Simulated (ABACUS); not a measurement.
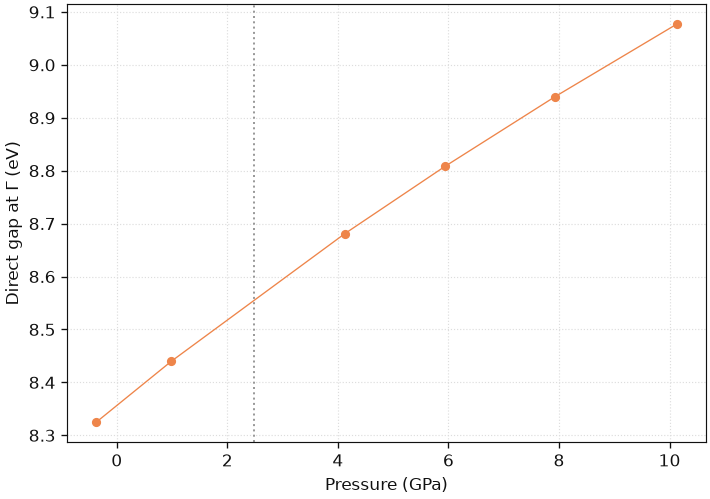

Direct gap at Γ. One run is left out (dotted line).

System: LiHF₂, space group R-3m, 4 atoms in the primitive cell. The cell is scaled at fixed shape and fractional positions. At 8.14 Å³/atom, a = 2.934 Å, c = 13.100 Å (hexagonal axes). Method: PBE, PseudoDojo NC SR 0.4.1 PBE standard, no spin polarisation, no spin-orbit coupling, 11×11×11 k mesh, 1143 eV cutoff (ABACUS).

| pressure | Γ (eV) | volume (Å³/atom) |
| --- | --- | --- |
| −0.4 GPa | 8.32 | 8.63 |
| 1.0 GPa | 8.44 | 8.46 |
| 4.1 GPa | 8.68 | 8.14 |
| 5.9 GPa | 8.81 | 7.98 |
| 7.9 GPa | 8.94 | 7.81 |
| 10.1 GPa | 9.08 | 7.65 |

Q: Estimate the values at 2.5 GPa.

A: A fit through the other points gives 8.56 eV at Γ (a parabola). The run itself gives 8.56 eV, within 0.01 eV of the estimate.

The smallest gap over all k points computed is 8.14, 8.25, 8.37, 8.48, 8.60, 8.73 and 8.86 eV in turn; it lies up to 0.22 eV under the lowest value plotted. LDA, GGA and most meta-GGA functionals understate gaps. The cell comes from a database of computed structures, and whether it is the stable form of this composition wasn't checked. A mesh with an odd division misses points of the zone boundary, where a smaller gap can lie.

Cost: 7 timed runs behind this (PBE equation of state; inputs of 4 atoms) needed 45 to 47 s of wall time each (median 45 s), on 4 MPI ranks of Intel Xeon at 2.6 GHz (Ice Lake). Launch command: `OMP_NUM_THREADS=1 mpirun -np 4 abacus > log`. The hosts were shared, so the times are rough.
